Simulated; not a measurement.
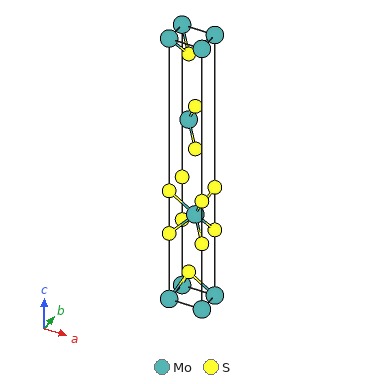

System: MoS₂, space group R3m (No. 160). The picture shows the conventional cell.

Starting cell:
```yaml
crystal:
  lattice:
    - [1.58150, 0.91310, 6.12330]
    - [-1.58150, 0.91310, 6.12330]
    - [0.00000, -1.82620, 6.12330]
  atoms:
    - { symbol: Mo, position: [0.00000, 0.00000, 0.00000] }
    - { symbol: S, position: [0.74840, 0.74840, 0.74840] }
    - { symbol: S, position: [0.58490, 0.58490, 0.58490] }
```

How it was computed, with an electronic-structure code: periodic Kohn-Sham DFT of a crystal at fixed atoms, scaled to the stated factor times the given cell; pressure positive in compression, energy less spherical unpolarised free atoms. Level: LDA.

- method: all-electron LAPW
- relativity: scalar
- k mesh: 15×15×15
- occupations: Fermi–Dirac
- smearing width: 0.05 eV
- basis error target: 1 (meV/atom)
- nucleus: Gaussian

V(given) is 17.68 Å³/atom.

What does the calculation give for the energy less free atoms and pressure against V/V(given)? The V/V(given) takes the values 0.96, 0.99, 1.02, 1.06.

The energy less free atoms is −8.1259 eV/atom at V/V(given) 0.96 and −8.1282 eV/atom at 1.06; the lowest computed point is at V/V(given) 1.02 (−8.1477 eV/atom), and no other minimum shows among the points. The pressure falls from 8.8 GPa at V/V(given) 0.96 to −7.0 GPa at 1.06, and changes sign near 1.01.

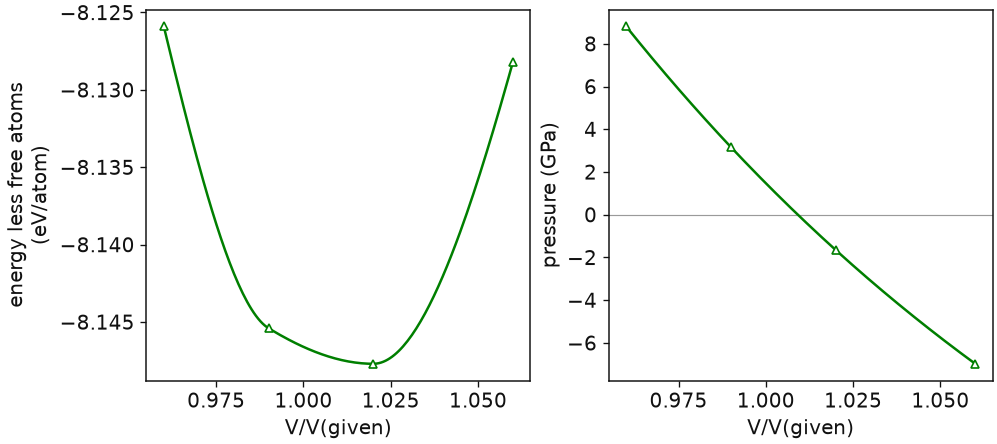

Keep in mind: the atomic fractions, and in a volume scan the shape, are frozen while scaling, which makes layered, chain and framework solids too stiff.

Timing: 4 timed runs behind this (inputs of 3 atoms) took 3 to 3.2 min of wall time each, on one thread of Intel Xeon Platinum 8488C (Sapphire Rapids). Launch command: `dft run input.yaml --threads 1 --pin off --max-ram 4096MiB --backend cpu --events-out ev --progress --plain --runs-dir out`. The hosts were shared, and the program was a development build.
